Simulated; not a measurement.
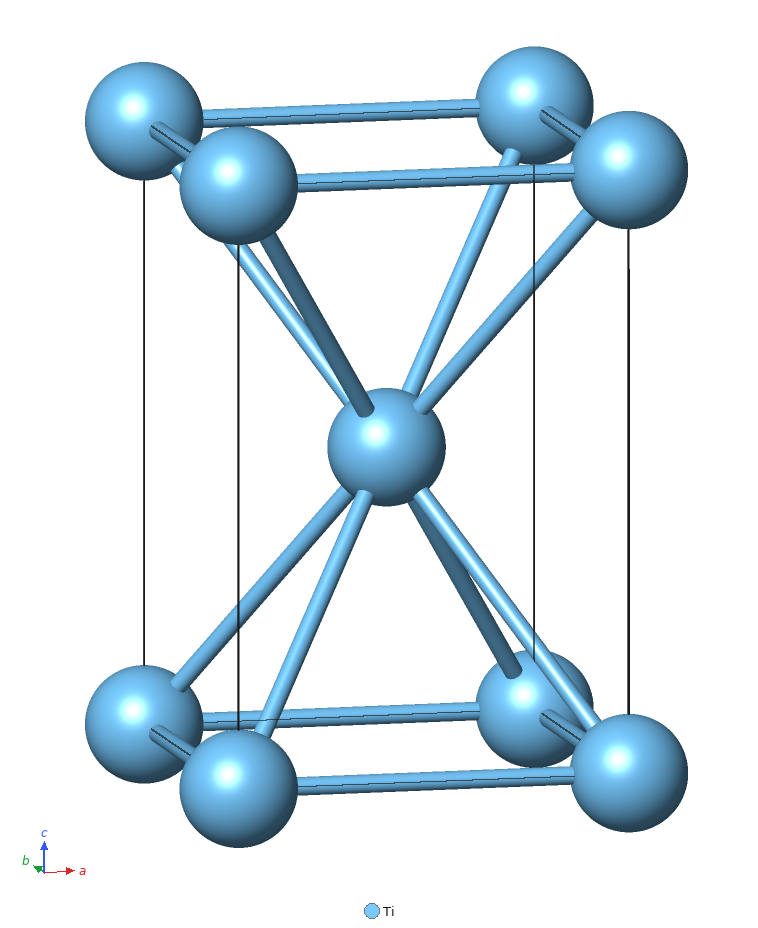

The crystal in a ball-and-stick representation, seen slightly off an axis. The box is the conventional unit cell; atoms on or close to its faces, edges and corners are drawn wherever they repeat. Cell: a = 2.819 Å, b = 2.819 Å, c = 4.293 Å, α = 90.00°, β = 90.00°, γ = 90.00°.

Give a description of the structure.

The element is titanium. The lattice is body-centred tetragonal and the space group I4/mmm (No. 139). The cell holds two atoms. Ti is linked to twelve Ti in a cuboctahedral arrangement at about 2.8 to 2.9 Å. The bonds build a three-dimensional framework.

The cell started as a structure based on an entry of the Crystallography Open Database. The cell was then strained or its atoms displaced on purpose. It was run through an electronic-structure code as a DFT input.

Timing: the r2SCAN single point behind this took 6.7 s of wall time on 2 threads (processor not recorded). The program was a development build.
